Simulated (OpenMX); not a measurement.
**A series of single points on YSe**

System: YSe (Fm-3m, 2 atoms in the cell).
Method: Kohn-Sham DFT of a periodic cell, PBE, OpenMX 2013 PBE set, no spin polarisation (OpenMX 3.8.5).

The 7 runs differ only in the geometry, by an even scaling of the cell at fixed fractional positions. The structure derives from an entry of the Crystallography Open Database.

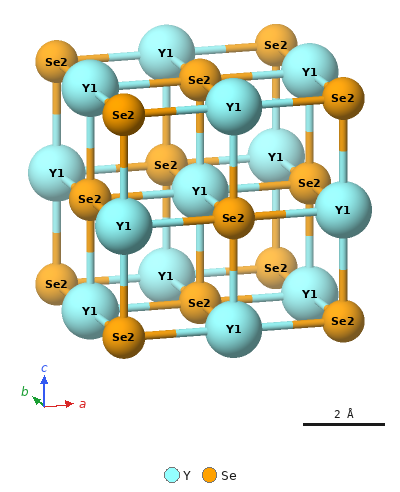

Figure 1. The structure of run 4 (ball-and-stick view of the cell 4 times as large as that of the calculation, set on its symmetry axes, seen slightly off an axis; atoms are numbered from 1 in the order of the input).

## Input of run 4
```
System.CurrrentDirectory             ./
System.Name                          YSe
DATA.PATH                            ./DFT_DATA13
level.of.stdout                      1
level.of.fileout                     0
Species.Number                       2
<Definition.of.Atomic.Species
  Y   Y8.0-s3p2d2            Y_PBE13
  Se  Se7.0-s3p2d2           Se_PBE13
Definition.of.Atomic.Species>

Atoms.Number                         2
Atoms.SpeciesAndCoordinates.Unit     FRAC
<Atoms.SpeciesAndCoordinates
    1  Y     0.5000000000    0.5000000000    0.5000000000   5.500  5.500
    2  Se    0.0000000000    0.0000000000    0.0000000000   3.000  3.000
Atoms.SpeciesAndCoordinates>

Atoms.UnitVectors.Unit               Ang
<Atoms.UnitVectors
     0.0000000000    2.8515000000    2.8515000000
     2.8515000000    0.0000000000    2.8515000000
     2.8515000000    2.8515000000    0.0000000000
Atoms.UnitVectors>

scf.XcType                           GGA-PBE
scf.SpinPolarization                 off
scf.ElectronicTemperature            580.226
scf.energycutoff                     350.0
scf.maxIter                          100
scf.EigenvalueSolver                 band
scf.Kgrid                            9 9 9
scf.Mixing.Type                      rmm-diisk
scf.Init.Mixing.Weight               0.05
scf.Min.Mixing.Weight                0.001
scf.Max.Mixing.Weight                0.3
scf.Mixing.History                   25
scf.Mixing.StartPulay                8
scf.criterion                        1.0e-8
scf.stress.tensor                    on
MD.Type                              nomd
```

Command:
```bash
openmx YSe.dat -nt 1 > YSe.std
```

Lattice vectors (Å) and fractional positions of run 4:
```
   0.000000    2.851500    2.851500
   2.851500    0.000000    2.851500
   2.851500    2.851500    0.000000
Y   0.500000  0.500000  0.500000
Se  0.000000  0.000000  0.000000
```

Run 3 has the same physical settings and fractional positions; its lattice vectors (Å) are:
```
   0.000000    2.832362    2.832362
   2.832362    0.000000    2.832362
   2.832362    2.832362    0.000000
```

## Results, with one run withheld

```tsv
run	volume per atom (Å³)	free energy per atom, from the lowest run given (meV)
1	21.795	75.12
2	22.258	47.99
3	22.722	?
4	23.186	13.18
5	23.649	4.15
6	24.113	0.00
7	24.577	0.32
```

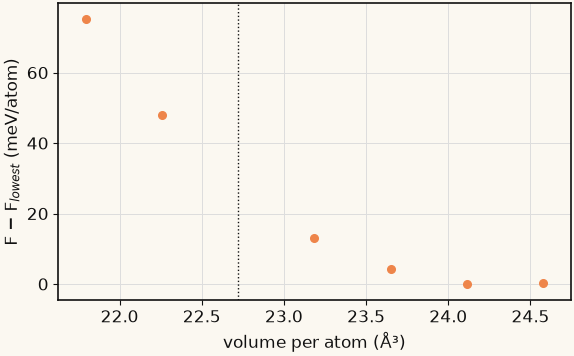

Figure 2. Free energy per atom of the runs given; the dotted line marks run 3.

Estimate the energy of run 3 from the others.

A cubic polynomial in V^(−2/3) (the Birch–Murnaghan form), fitted to the 6 runs given, misses them by at most 0.04 meV per atom. With x = V^(−2/3) − 0.12284 Å⁻², it reads F = 12.14 + 6810.9 x + 9.3372e+05 x² + 1.723e+06 x³ (meV per atom). At run 3 it gives 27.57 meV per atom, and the run itself gives 27.59. The fit has its minimum at 24.313 Å³ per atom, where V d²F/dV² gives 76.1 GPa: the bulk modulus at this level, since symmetry fixes the shape and the positions.

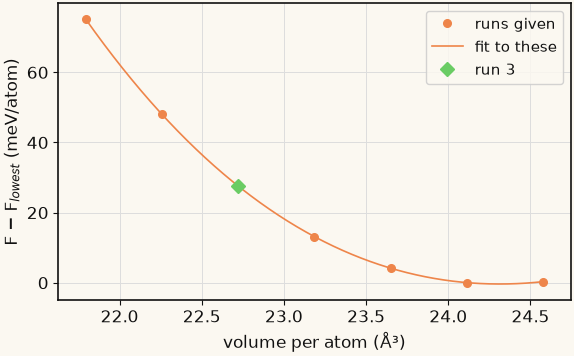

Figure 3. The fit and the withheld run.

## Some lines of the output (run 3)
```
[...]
  Cell_Volume =    306.670997955706 (Bohr^3)
        Total energy (Hartree) at MD = 1
   kloop=0
   kloop=1
   kloop=364
```

Notes: With a small basis of atomic orbitals these values can differ much from converged plane-wave results.

Timing: 7 timed runs behind this (PBE single point; inputs of 2 atoms) took 70 to 83 s of wall time each (median 74 s), on one thread of Arm Neoverse V1. The hosts were shared with other jobs, which can slow a run.
